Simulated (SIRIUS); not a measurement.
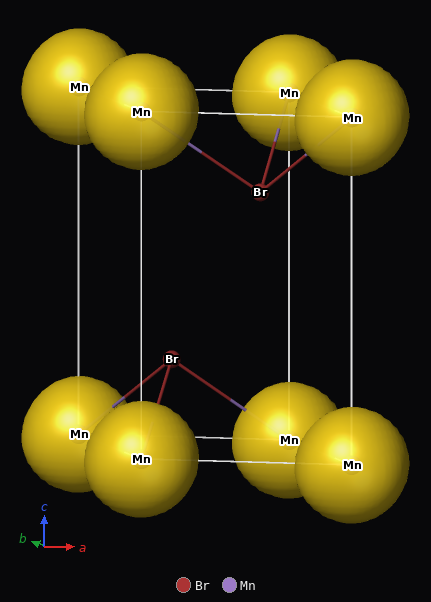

The picture shows: MnBr2. Isosurfaces of the magnetisation density (up minus down) at +0.15 (yellow) and −0.15 e/Å³ (cyan), seen slightly off an axis. Sticks mark near contacts.

Space group P1; spin-polarised.

Level of theory: Kohn-Sham DFT of a periodic cell, PBE, all-electron FP-LAPW (SIRIUS).

The calculation treats all electrons.

> Where is the spin, and how is it ordered?

The largest spin moments sit on Mn: +4.4 μB in one cell of 3 atoms, with smaller moments on other sites: Br (up to +0.13 μB): parallel main moments, as the calculation's own cell holds one site of this kind. The cell of the calculation (3 atoms) carries 5.0 μB of net spin moment. Only one sign reaches the isovalue.

The PBE single point behind this (3 atoms in its input) took 8.1 min of wall time on one thread of Arm Neoverse V1. The host was shared with other jobs, which can slow a run.
